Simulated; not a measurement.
# Run report: WN$_{2}$, density-of-states calculation (part 2 of 2)

The same run, continued: WN$_{2}$ (P-6m2, 3 atoms in the cell); DFT LC-wPBE, scalar-relativistic, plane waves, PAW, no spin polarisation; cutoff 420 eV, 6×6×4 k-mesh, Gaussian smearing of 0.05 eV. The structure derives from a Materials Project entry.

Geometry of the input (Å; fractional positions):
```
2.9145  0.0000  0.0000
-1.4572  2.5240  0.0000
0.0000  0.0000  3.9063
N  0.0000  0.0000  0.8186
N  0.0000  0.0000  0.1814
W  0.6667  0.3333  0.5000
```

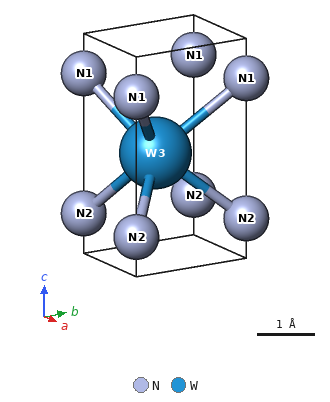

Fig. 1: The input geometry (ball-and-stick view of the cell of the calculation, seen slightly off an axis; atoms are numbered from 1 in the order of the input). An atom can appear more than once, as a periodic image.

## The program's output, continued
```
SCF iter   1: F=—  HF=-11153.612874 eV  |F-HF|=—  |Δ(HF+E_count)|=         —  Δρ=1.04e-2  dr2=1.56e-2  ethr=1.77e-3  ⟨swp⟩=8.7  Hψ=2057  notcnv=0
preconditioner: auto → none  [insulator: Δε(μ)=1.267 eV  Ē_g=17.288 eV  σ=0.050 eV  W_gap=1.00  n_scr=8 (ndim 8)  ℏωp=27.7 eV  f_vac=0.001  D(μ)=0.00/eV (n_scr^D=0)]
SCF iter   2: F=—  HF=-11153.613265 eV  |F-HF|=—  |Δ(HF+E_count)|=   3.91e-4  Δρ=5.07e-3  dr2=3.01e-3  ethr=6.49e-5  ⟨swp⟩=2.9  Hψ=871  notcnv=0  defer=7
iter 3 solved again at ethr=2.66e-7 eV; its pass at ethr=1.25e-5 eV (dr2=6.40e-5 eV) is discarded
SCF iter   3: F=-11153.613975 eV  HF=-11153.613993 eV  |F-HF|=1.86e-5  |Δ(HF+E_count)|=   7.28e-4  Δρ=5.23e-4  dr2=6.22e-5  ethr=2.66e-7  ⟨swp⟩=2.2  Hψ=1525  notcnv=0
SCF 1 stopped early in 3 iterations: F = -11153.613975 eV  dr2 = 6.22e-5
  greatest PAW one-centre occupation: 1.000 electrons in one spin orbital (limit 2), on the W atom at site 2 (counted from 0), in its partial waves of l = 0
Initial density: handed on by an earlier stage of this run
Initial wavefunctions: those handed on with the density
Functional: x = pbe(κ = 0.804, μ = 0.2195149727645171) + 1 (exact − pbe) at long range (ω = 0.7558904498503081 Å⁻¹), c = pbe(β = 0.06672455060314922)
Exchange kernel: α = 0.0000 at short range, 1.0000 at long range (ω = 0.7559 Å⁻¹), several ranges, Wigner–Seitz truncation, v(0) = 8797.9635 eV·Å³, q-mesh 6×6×4, nearest image of the exchange supercell L = 15.63 Å, pair-density grid 18×18×24, without the augmentation charges, whose exchange is taken in its separable form by FFT convolution over the k-point mesh (sized by the pseudopotential files, none under that of scf.exx.ecutfock_ratio: 2, 18×18×27 at the most), smooth part of the exact exchange by density-matrix convolution
Frozen-core exchange: fock
SCF iter   1: F=—  HF=-11144.819311 eV  |F-HF|=—  |Δ(HF+E_count)|=         —  Δρ=1.67e-2  dr2=1.29e-1  ethr=2.59e-6  ⟨swp⟩=5.8  Hψ=2136  notcnv=0
preconditioner: auto → none  [insulator: Δε(μ)=5.253 eV  Ē_g=25.478 eV  σ=0.050 eV  W_gap=1.00  n_scr=8 (ndim 8)  ℏωp=27.7 eV  f_vac=0.001  D(μ)=0.00/eV (n_scr^D=0)]
SCF iter   2: F=—  HF=-11144.783222 eV  |F-HF|=—  |Δ(HF+E_count)|=   3.61e-2  Δρ=9.54e-3  dr2=3.73e-2  ethr=2.59e-6  ⟨swp⟩=4.0  Hψ=1608  notcnv=0
SCF iter   3: F=—  HF=-11144.775986 eV  |F-HF|=—  |Δ(HF+E_count)|=   7.24e-3  Δρ=3.15e-3  dr2=3.33e-2  ethr=2.59e-6  ⟨swp⟩=4.0  Hψ=1247  notcnv=0
SCF iter   4: F=—  HF=-11144.775503 eV  |F-HF|=—  |Δ(HF+E_count)|=   4.84e-4  Δρ=7.66e-4  dr2=3.11e-2  ethr=2.59e-6  ⟨swp⟩=3.0  Hψ=808  notcnv=0
SCF iter   5: F=—  HF=-11144.858552 eV  |F-HF|=—  |Δ(HF+E_count)|=   8.30e-2  Δρ=2.43e-3  dr2=1.61e-2  ethr=2.00e-7  ⟨swp⟩=4.1  Hψ=1144  notcnv=0
SCF iter   6: F=—  HF=-11144.878918 eV  |F-HF|=—  |Δ(HF+E_count)|=   2.04e-2  Δρ=1.07e-3  dr2=3.68e-3  ethr=2.00e-7  ⟨swp⟩=4.2  Hψ=1386  notcnv=0
SCF iter   7: F=—  HF=-11144.886145 eV  |F-HF|=—  |Δ(HF+E_count)|=   7.23e-3  Δρ=5.17e-4  dr2=2.01e-4  ethr=2.00e-7  ⟨swp⟩=4.2  Hψ=1216  notcnv=0
SCF iter   8: F=-11144.886186 eV  HF=-11144.886204 eV  |F-HF|=1.84e-5  |Δ(HF+E_count)|=   5.97e-5  Δρ=2.15e-4  dr2=2.49e-5  ethr=2.00e-7  ⟨swp⟩=2.9  Hψ=751  notcnv=0
SCF 2 stopped early in 8 iterations: F = -11144.886186 eV  dr2 = 2.49e-5
  Residual-converged pass: ⟨swp⟩=4.0  Hψ=1114  notcnv=0  max |occ|·‖R‖ = 6.5e-6 eV (tolerance 6.7e-6 eV)  dr2=2.49e-5  dr2_onsite=5.06e-7  max |Δocc| = 0.0e0
  greatest PAW one-centre occupation: 0.999 electrons in one spin orbital (limit 2), on the W atom at site 2 (counted from 0), in its partial waves of l = 0
hybrid outer 1: dexx = +1.680e-1 eV, tail = 2.05e-4 eV
Exchange kernel: α = 0.0000 at short range, 1.0000 at long range (ω = 0.7559 Å⁻¹), several ranges, Wigner–Seitz truncation, v(0) = 8797.9635 eV·Å³, q-mesh 6×6×4, nearest image of the exchange supercell L = 15.63 Å, pair-density grid 18×18×24, without the augmentation charges, whose exchange is taken in its separable form by FFT convolution over the k-point mesh (sized by the pseudopotential files, none under that of scf.exx.ecutfock_ratio: 2, 18×18×27 at the most), smooth part of the exact exchange by density-matrix convolution
Frozen-core exchange: fock
SCF iter   1: F=—  HF=-11144.887639 eV  |F-HF|=—  |Δ(HF+E_count)|=         —  Δρ=2.36e-4  dr2=2.36e-5  ethr=4.28e-6  ⟨swp⟩=3.2  Hψ=1159  notcnv=0
preconditioner: auto → none  [insulator: Δε(μ)=5.307 eV  Ē_g=25.441 eV  σ=0.050 eV  W_gap=1.00  n_scr=8 (ndim 8)  ℏωp=27.7 eV  f_vac=0.001  D(μ)=0.00/eV (n_scr^D=0)]
SCF iter   2: F=—  HF=-11144.887648 eV  |F-HF|=—  |Δ(HF+E_count)|=   8.63e-6  Δρ=8.74e-5  dr2=1.75e-6  ethr=6.65e-8  ⟨swp⟩=3.0  Hψ=772  notcnv=0
SCF iter   3: F=—  HF=-11144.887650 eV  |F-HF|=—  |Δ(HF+E_count)|=   2.10e-6  Δρ=5.82e-5  dr2=1.55e-6  ethr=5.12e-9  ⟨swp⟩=3.1  Hψ=879  notcnv=0
SCF iter   4: F=—  HF=-11144.887649 eV  |F-HF|=—  |Δ(HF+E_count)|=   4.15e-7  Δρ=1.83e-5  dr2=7.09e-8  ethr=5.12e-9  ⟨swp⟩=2.9  Hψ=752  notcnv=0
SCF iter   5: F=—  HF=-11144.887649 eV  |F-HF|=—  |Δ(HF+E_count)|=   9.00e-9  Δρ=8.25e-6  dr2=1.79e-8  ethr=2.39e-10  ⟨swp⟩=3.2  Hψ=967  notcnv=0  defer=7
SCF iter   6: F=—  HF=-11144.887649 eV  |F-HF|=—  |Δ(HF+E_count)|=   4.18e-9  Δρ=2.19e-6  dr2=1.18e-9  ethr=6.14e-11  ⟨swp⟩=3.3  Hψ=864  notcnv=0  defer=5
SCF iter   7: F=-11144.887649 eV  HF=-11144.887649 eV  |F-HF|=2.36e-11  |Δ(HF+E_count)|=  6.80e-10  Δρ=3.66e-7  dr2=5.71e-11  ethr=3.45e-12  ⟨swp⟩=3.3  Hψ=898  notcnv=0  defer=4
SCF 3 converged in 7 iterations: F = -11144.887649 eV  dr2 = 5.71e-11
  Residual-converged pass: ⟨swp⟩=3.0  Hψ=819  notcnv=0  max |occ|·‖R‖ = 4.2e-7 eV (tolerance 4.4e-7 eV)  dr2=5.65e-11  dr2_onsite=1.38e-12  max |Δocc| = 0.0e0
hybrid outer 2: dexx = +2.658e-5 eV, tail = 3.82e-7 eV, Δε = 1.06e-2 eV (about 4.85e-4 eV left of the loop's levels), ΔF = 4.38e-3 eV/Å (tail 2.41e-3)
Exchange kernel: α = 0.0000 at short range, 1.0000 at long range (ω = 0.7559 Å⁻¹), several ranges, Wigner–Seitz truncation, v(0) = 8797.9635 eV·Å³, q-mesh 6×6×4, nearest image of the exchange supercell L = 15.63 Å, pair-density grid 18×18×24, without the augmentation charges, whose exchange is taken in its separable form by FFT convolution over the k-point mesh (sized by the pseudopotential files, none under that of scf.exx.ecutfock_ratio: 2, 18×18×27 at the most), smooth part of the exact exchange by density-matrix convolution
Frozen-core exchange: fock
SCF iter   1: F=—  HF=-11144.887653 eV  |F-HF|=—  |Δ(HF+E_count)|=         —  Δρ=7.29e-6  dr2=1.59e-8  ethr=7.95e-9  ⟨swp⟩=3.4  Hψ=990  notcnv=0
preconditioner: auto → none  [insulator: Δε(μ)=5.303 eV  Ē_g=25.439 eV  σ=0.050 eV  W_gap=1.00  n_scr=8 (ndim 8)  ℏωp=27.7 eV  f_vac=0.001  D(μ)=0.00/eV (n_scr^D=0)]
SCF iter   2: F=—  HF=-11144.887653 eV  |F-HF|=—  |Δ(HF+E_count)|=   5.96e-9  Δρ=2.90e-6  dr2=1.29e-9  ethr=5.17e-11  ⟨swp⟩=3.0  Hψ=903  notcnv=0
SCF iter   3: F=-11144.887653 eV  HF=-11144.887653 eV  |F-HF|=2.93e-10  |Δ(HF+E_count)|=   1.58e-9  Δρ=1.75e-6  dr2=5.56e-10  ethr=3.01e-12  ⟨swp⟩=3.0  Hψ=758  notcnv=0  defer=1
SCF 4 converged in 3 iterations: F = -11144.887653 eV  dr2 = 5.56e-10
  Residual-converged pass: ⟨swp⟩=3.0  Hψ=845  notcnv=0  max |occ|·‖R‖ = 4.4e-7 eV (tolerance 4.4e-7 eV)  dr2=5.58e-10  dr2_onsite=4.09e-11  max |Δocc| = 0.0e0
hybrid outer 3: dexx = +2.227e-8 eV, tail = 2.13e-9 eV, Δε = 4.99e-4 eV (about 4.56e-5 eV left of the loop's levels), ΔF = 3.38e-4 eV/Å (tail 2.09e-4)
hybrid SCF converged: 3 outer / 18 inner (+3 warm-up), last move |dexx| = 2.23e-8 eV, tail = 2.13e-9 eV
Stability not checked: this state was not tested for a lower state beside it, because the functional holds exact exchange (a hybrid, or Hartree-Fock), whose exchange loop this test does not read (fock_operator; see scf.lower_state_search)
Free energy (F): -11144.887653 eV
Frozen-core exchange: fock
Harris-Foulkes:  -11144.887653 eV  (|F-HF|=2.93e-10)
Internal energy: -11144.887653 eV  (E = F + TS)
E sigma→0 (E₀):  -11144.887653 eV
Fermi energy:    18.072578 eV
--- Per-component energies (eV) ---
  E_band       = -211.428015
  E_kinetic    = 714.143992
  E_local      = -1051.879450  (includes V_loc(G=0)·N_el)
  E_nonlocal   = 85.890711
  E_hartree    = 356.285732
  E_xc         = -254.634938
  E_vxc        = -276.251224  (∫ρ·V_xc dr)
  E_exx        = -125.569057  (= α·E_x^exact, valence–valence)
  E_paw        = -8814.074726  (= ΣΔE_a)
  E_vpaw       = -144.765484  (= ΣTr[D̂ρ^β])
  E_aug_tail   = 0.000153  (compensation charges beyond the density's cutoff)
  E_ewald      = -2054.836177
  E_core_change = -0.213892  (= ΣΔE_core)
  E_smearing   = -0.000000  (= −TS)
  E_closure    = 0.000000  (closes the sum)
  Σ components = -11144.887653   (vs F -11144.887653, Δ=-1.82e-12)
--- Forces (eV/Å), atoms counted from 1 ---
  atom   1  N      0.00000000    -0.00000000    -0.29624565
  atom   2  N      0.00000000    -0.00000000     0.29624565
  atom   3  W      0.00000000    -0.00000000    -0.00000000
  max |Σ_I F_I| component: 1.33e-15 eV/Å
--- Stress (GPa, compression-positive) ---
      -14.620510       0.000000      -0.000000
        0.000000     -14.620510      -0.000000
       -0.000000      -0.000000     -16.766922
  P = ⅓ Tr σ = -15.3360 GPa (-153.360 kbar)
--- Band table (eV; the first three rows and the last of 21) ---
  k-point 0: bands = ["-63.9326", "-27.4977", "-27.1481", "-27.1481", "-9.3220", "0.4520", "1.1503", "7.0783", "7.0783", "12.4146", "12.4146", "13.4831", "21.6228", "21.6228", "24.1114", "25.1912", "25.1912", "30.4883", "35.9281", "35.9805", "37.2163", "37.2163"]
  k-point 1: bands = ["-63.9325", "-27.5203", "-27.1508", "-27.1508", "-8.7842", "-2.5937", "4.7785", "7.5265", "7.5265", "11.0219", "11.0219", "12.5765", "22.7791", "22.7791", "24.5317", "25.2077", "25.2077", "29.0332", "31.9485", "38.7206", "38.7206", "39.1003"]
  k-point 2: bands = ["-63.9326", "-27.5449", "-27.1514", "-27.1514", "-8.0027", "-4.3152", "7.9080", "8.5627", "8.5627", "9.2762", "9.2762", "10.4815", "23.2805", "23.2805", "25.7461", "25.7461", "25.7616", "27.1936", "30.3524", "38.2705", "40.6806", "40.6806"]
  k-point 20: bands = ["-63.8600", "-27.9669", "-27.9243", "-27.2811", "-7.5204", "-1.2853", "3.7175", "6.0083", "6.9342", "9.5147", "9.9507", "15.4211", "21.2457", "22.3115", "25.3776", "27.1016", "30.8409", "32.7536", "32.8614", "35.3870", "36.1143", "42.3616"]
--- Löwdin populations: 3 sites ---
  site symbol       q [e]
     0      N      5.4725
     1      N      5.4725
     2      W     12.8972
  spilling = 0.006577 (of n_electrons = 24.000000)
```

## File populations.tsv
```
# site	symbol	l	j	q
# orbitals = lowdin
# n_electrons = 24.000000
# spilling = 0.006577
0	N	0_2S	-	1.390108
0	N	1_2P	-	4.082347
1	N	0_2S	-	1.390108
1	N	1_2P	-	4.082347
2	W	0_5S	-	1.965368
2	W	0_6S	-	0.509604
2	W	1_5P	-	5.987501
2	W	2_5D	-	4.434757
```

## Results in brief

| quantity | value |
| --- | --- |
| outcome | converged |
| space group (tolerance 0.01 Å) | P-6m2 (187) |
| electrons treated | 24 |
| free energy | −11144.8877 eV |
| Fermi energy | 18.073 eV |
| gap on the k-point mesh | 5.30 eV |
| pressure | −15.34 GPa |
| largest force (length of the vector) | 0.296 eV/Å |
| hardware | 4 threads of Arm Neoverse V1, 24 GiB of memory available, shared host |
| wall time | 14 s (CPU time 39 s) |
| peak memory | 0.9 GiB |

## Notes

The program warns: the exchange loop's threshold is looser than advised for the stress; the SCF threshold is looser than advised for the printed stress. Spin–orbit coupling is left out, which matters for W. The cell is under a tension of 15.3 GPa at this level, so it is not at its equilibrium volume.
